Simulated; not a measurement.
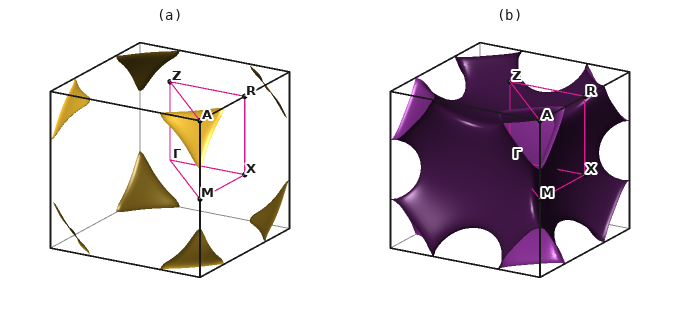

A computed Fermi surface in the first Brillouin zone. Each panel holds one band. The brighter face of a sheet looks towards empty states.

Question: Which Bravais lattice has this zone?

Answer: Primitive tetragonal.

Question: What do the sheets look like?

Answer: Panel (a): one hole pocket centred at A (3.0 % of the zone).
Panel (b): a multiply connected open sheet, with filled and empty regions both running through the repeated zones in all directions (the band is filled at Z, M, R and X and empty at Γ and A).
A pocket cut by a face of the zone is counted once with the part on the opposite face.

The surface was computed for LiMg (space group P4/mmm, No. 123); other compounds with the same structure and electron count can look alike.

Theory: DFT LDA, scalar-relativistic, plane waves, PAW; levels and slopes on a dense k mesh at the converged density. No spin polarisation. Mesh 24×24×24, interpolated with the band slopes. The geometry was not relaxed. The cell comes from a database of computed structures, not from a measurement.

Necks and pockets thinner than about two mesh steps aren't resolved, so separate pockets may in truth be joined.

The run behind this (2 atoms in its input) took 14 s of wall time on one thread of Intel Xeon 6975P-C (Granite Rapids), with a peak memory of 0.61 GiB. Command: `dft run input.yaml --threads 1 --pin off --max-ram 3072MiB --backend cpu --events-out ev --progress --plain --runs-dir out`. The host was shared, and the program was a development build.
